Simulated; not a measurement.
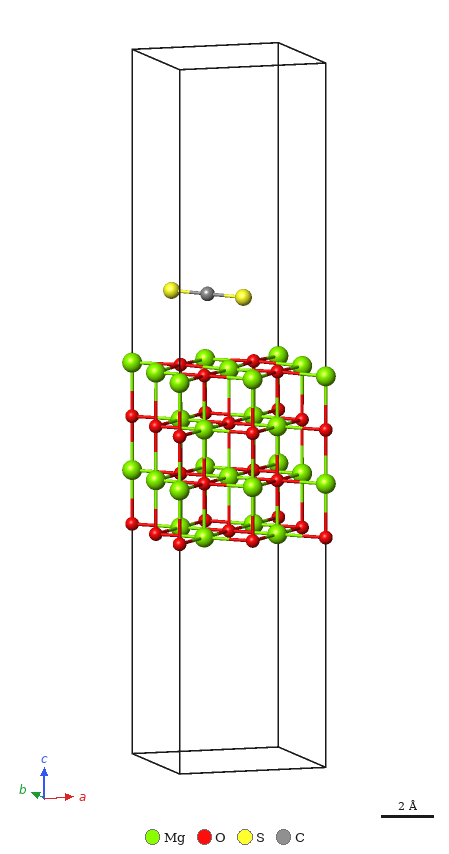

Crystal structure, ball-and-stick style, seen from the side at a slight tilt. Lines trace the edges of the simulation cell. Finite groups of bonded atoms are drawn whole.

Mg₁₆CS₂O₁₆, a = 5.95 Å, b = 5.95 Å, c = 27.53 Å, α = 90.00°, β = 90.00°, γ = 90.00°.

Method: DFT PBE+D3(BJ), scalar-relativistic, plane waves, PAW; a kinetic-energy cutoff of 420 eV, Brillouin-zone sampling on a 3×3×1 mesh, Gaussian smearing of 0.05 eV, no spin polarisation.

Question: Predict the gap.

Answer: A semiconductor at this level, with a gap of 2.00 eV on the k-mesh (the true edges may lie between mesh points, so the gap can be somewhat smaller).

Starting structure: a measured structure from the Crystallography Open Database, from which, or from its relaxed cell, a slab was cut and an adsorbate added. The atoms were relaxed in a fixed cell with DFT PBE+D3(BJ), scalar-relativistic, plane waves, PAW, but for 16 held in place.

Run time: the PBE+D3(BJ) relaxation behind this (35 atoms in its input) took 16 min (wall time) on 4 threads of Arm Neoverse V2, with a peak memory of 2.8 GiB. The host was shared, so the time is rough. The program was a development build.
